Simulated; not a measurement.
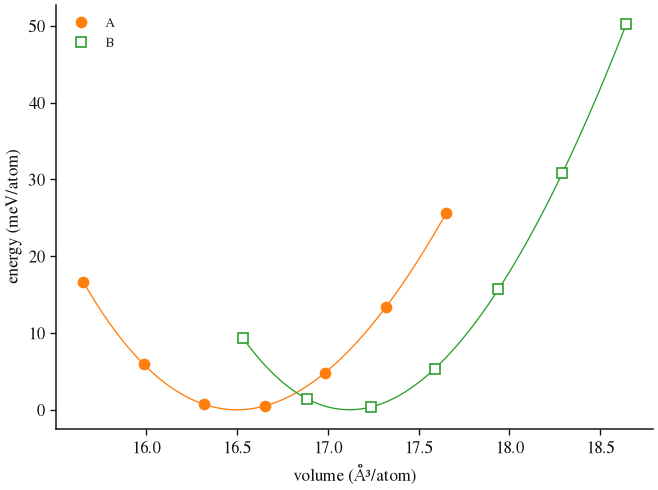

The figure compares two calculations of the energy against volume, each curve from its own zero. The first is for TiAu, space group P-6m2 (No. 187).

The cell holds 2 atoms.

Computed with an electronic-structure code: all-electron LAPW DFT, no spin polarisation; energies at scaled volumes of the given cell, shape and fractions fixed, counted from the fit's minimum, third-order Birch-Murnaghan fit. Level: r2SCAN.

- k mesh: 10×10×6
- occupations: Fermi–Dirac
- smearing width: 0.05 eV
- potentials: all electron LAPW, scalar relativistic
- program settings: basis error eV/atom 0.001

In the second, Au is replaced by Al on all its sites, which gives TiAl in the same structure. The second calculation uses k mesh 11×11×6.

Which of A and B is the second calculation, and what did the change do?

A. The equilibrium volume falls from 17.12 to 16.50 Å³/atom (−3.6 %) and the bulk modulus falls from 140 to 114 GPa (−19 %).

For TiAu, limits of the calculation: spin-orbit coupling left out, heavy elements; the atomic fractions, and in a volume scan the shape, are frozen while scaling, which makes layered, chain and framework solids too stiff.

For TiAl, limits of the calculation: the atomic fractions, and in a volume scan the shape, are frozen while scaling, which makes layered, chain and framework solids too stiff.

V0 and the bulk modulus come from third-order Birch–Murnaghan fits.

Run times: of two timed runs behind this (r2SCAN equation of state; inputs of 2 atoms), the shorter needed 1.9 min of wall time and the longer 4.6 min, on one thread of Arm Neoverse V2 or Intel Xeon at 2.7 GHz. The hosts were shared, and the program was a development build.
